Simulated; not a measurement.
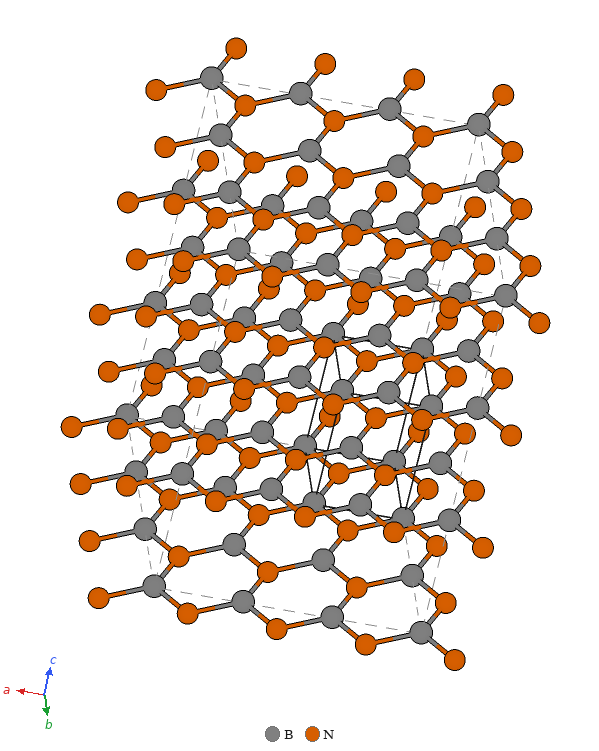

The figure gives a ball-and-stick picture of the atoms, viewed from a general direction. The solid frame is a single simulation cell within a 3×3×3 block. Some neighbours outside the box are added.

This input was run:
```yaml
crystal:
  lattice:
    - [2.5209824151, -0.0088533845, -0.0729087497]
    - [-1.2608258878, 2.0327135064, 0.0027496862]
    - [-0.7179435014, -1.0584469515, 2.9315796137]
  atoms:
    - { symbol: B, position: [0.9946822382, 0.9719763241, -0.002610815] }
    - { symbol: "N", position: [0.6534667618, 0.3439076759, 0.989415815] }
basis:
  ecutwfc: 420
kpoints:
  mp_grid: { grid: [14, 14, 14] }
hamiltonian:
  xc: pbesol
scf:
  occupations: { method: gaussian, width: 0.02 }
output:
  forces: true
  stress: true
  eigenvalues: true
  populations: true
```

Run with DFT PBEsol, scalar-relativistic, plane waves, PAW and these settings: plane-wave cutoff 420 eV, k-point mesh 14×14×14, Gaussian smearing of 0.02 eV, no spin polarisation.

**Does it come out as a metal, or with a gap?**

An insulator at this level, with a gap of 3.48 eV on the k-mesh (the true edges may lie between mesh points, so the gap can be somewhat smaller).

**State the hydrostatic pressure.**

The computed pressure is 45.7 GPa (compressed: it would expand). The stress isn't hydrostatic: its largest component is 127.6 GPa in size.

The structure was taken from a structure listed in the Materials Project. The cell was then strained or its atoms displaced on purpose. A calculation with the program used it as input.

At this level of theory the cell isn't at rest (compressed, at 46 GPa and force components up to 7.6 eV/Å), so its distances can differ from those at equilibrium, the more so the softer the solid.

Time and hardware: the PBEsol single point behind this (2 atoms in its input) needed 28 s of wall time on one thread (processor not recorded). The program was a development build.
